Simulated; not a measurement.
## Electronic structure of Sb2Te3 in real space

The calculation's input:

```
crystal:
  lattice:
    - [2.117690844, 1.2226493788, 10.0845259111]
    - [-2.117690844, 1.2226493788, 10.0845259111]
    - [0.0, -2.4452987577, 10.0845259111]
  atoms:
    - { symbol: Te, position: [0.0, 0.0, 0.0] }
    - { symbol: Te, position: [0.2128, 0.2128, 0.2128] }
    - { symbol: Te, position: [0.7872, 0.7872, 0.7872] }
    - { symbol: Sb, position: [0.6012, 0.6012, 0.6012] }
    - { symbol: Sb, position: [0.3988, 0.3988, 0.3988] }
hamiltonian:
  xc: { exchange: slater, correlation: vwn5 }
  pseudopotentials: { kind: paw }
kpoints:
  mp_grid: { grid: [7, 7, 7] }
scf:
  occupations: { method: fermi_dirac, width: 0.05 }
output:
  forces: true
  stress: true
  eigenvalues: true
  write_density: true
  write_potential: true
  elf: true
  volumetric_format: npy
```

Run with:

```sh
dft run input.yaml --threads 2 --pin off --max-ram 5120MiB --backend cpu --events-out ev --progress --plain --runs-dir out
```

Below, planes, directions and counts refer to the conventional cell (a = 4.24 Å, b = 4.24 Å, c = 30.25 Å, α = 90.00°, β = 90.00°, γ = 120.00°).

Space group R-3m.

All numbers below come from an electronic-structure code Kohn-Sham DFT of a periodic cell, SVWN5, built-in PAW.

In a PAW calculation such maps are meaningful between the atoms, not at the nuclei.

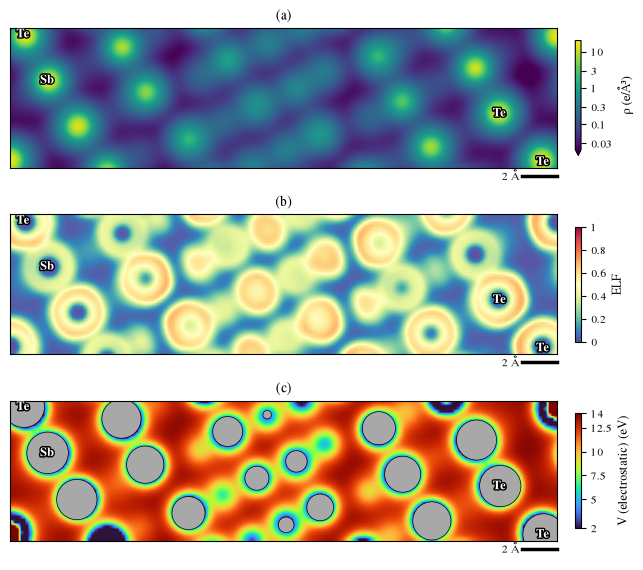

Figure 1. (a) valence pseudo-density; (b) electron localisation function; (c) electrostatic potential energy of an electron on the (111) plane of the conventional cell. Grey discs cover the atomic cores in the potential map.

> What does the map show?

- The section cuts through Te and Sb sites.
- Atoms just off the plane (Te, 0.3 Å away and Sb, 0.3 Å away) can leave unmarked features too.
- Sb–Te (2.96 Å): the density is about 0.33 e/Å³ at the midpoint; the ELF peaks at about 0.65 in the valence shell of Te, 1.3 Å from its nucleus, and is about 0.60 at the midpoint.
- Between the atoms the lowest density in this plane is 0.01 e/Å³.
- Outside the cores the potential energy rises away from the atoms and is highest about 2.7 Å from the nearest atoms; its zero is arbitrary.

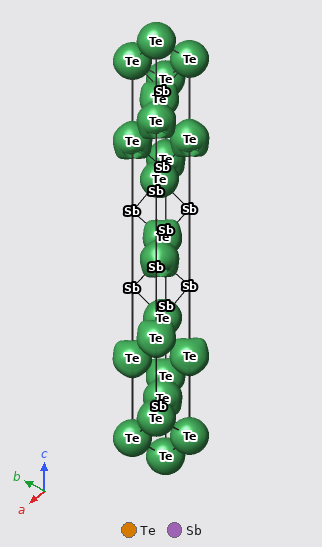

Figure 2. Isosurface of the ELF at 0.55 (green), seen at an oblique angle. Core shells and regions of very low density are left out. Sticks mark near contacts.

> Where are the electrons localised?

At this value the surface marks out six regions on Te in which the atom's valence shell and bonds are merged and three regions wrapped around Te (the valence shell of each), counted in one cell of 15 atoms. Any copies at cell faces, edges or corners count once. Along the contacts the grid gives the following. Sb–Te (3.15 Å): the ELF peaks at about 0.60 in the valence shell of Te, 1.3 Å from its nucleus, and is about 0.45 at the midpoint.

Time and hardware: the SVWN5 single point behind this (5 atoms in its input) took 14 s (wall time) on 2 threads of Arm Neoverse V1, with a peak memory of 0.55 GiB. The host was shared with other jobs. The program was a development build.
